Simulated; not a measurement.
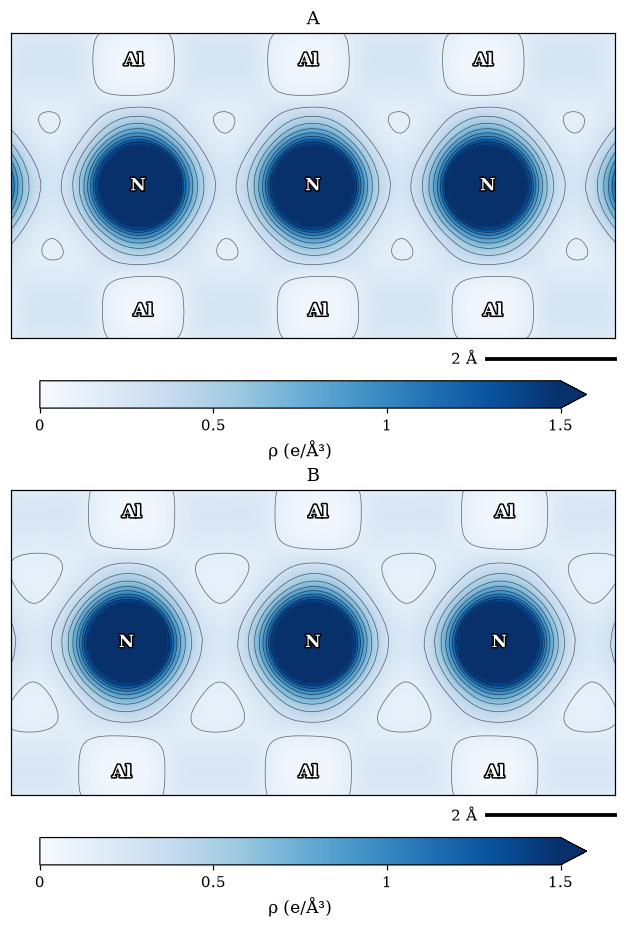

AlN. The valence electron density of two cells that differ in size and shape, on the (11̄0) plane of each (indices in the axes of the calculation cell), at one length scale and on one colour scale: B has 8.3 Å³ an atom and A 7.4.

The calculation used DFT PBEsol, scalar-relativistic, plane waves, PAW.

In a PAW calculation such maps are meaningful between the atoms, not at the nuclei.

The larger cell:

```cif
data_structure
_symmetry_space_group_name_H-M 'P 1'
_symmetry_Int_Tables_number 1
_cell_length_a 2.8995
_cell_length_b 2.8995
_cell_length_c 2.8995
_cell_angle_alpha 58.236
_cell_angle_beta 58.236
_cell_angle_gamma 58.236
_cell_volume 16.54
loop_
_atom_site_label
_atom_site_type_symbol
_atom_site_fract_x
_atom_site_fract_y
_atom_site_fract_z
_atom_site_occupancy
Al1 Al 0.50000 0.50000 0.50000 1
N1 N 0.00000 0.00000 0.00000 1
```

The smaller cell: a = 2.719 Å, b = 2.719 Å, c = 2.719 Å, α = 61.78°, β = 61.78°, γ = 61.78°.

**What changes from the larger cell to the smaller?**

From the larger cell to the smaller, the shortest Al–N contact goes from 2.02 to 1.95 Å, and the density at its midpoint from 0.52 to 0.6 e/Å³; the pressure goes from 0.1 to 37 GPa; the Kohn–Sham gap goes from 4.1 eV to 4.3 eV.

PAW datasets: the set soft_1.

Run times: of two timed runs behind this (PBEsol single point; inputs of 2 atoms), the shorter took 2 s of wall time and the longer 2.1 s, on one thread of Intel Xeon Platinum 8259CL (Skylake/Cascade Lake). Launch command: `dft run input.yaml --threads 1 --pin off --max-ram 2048MiB --backend cpu --events-out ev --progress --plain --runs-dir out`. The hosts were shared, and the program was a development build.
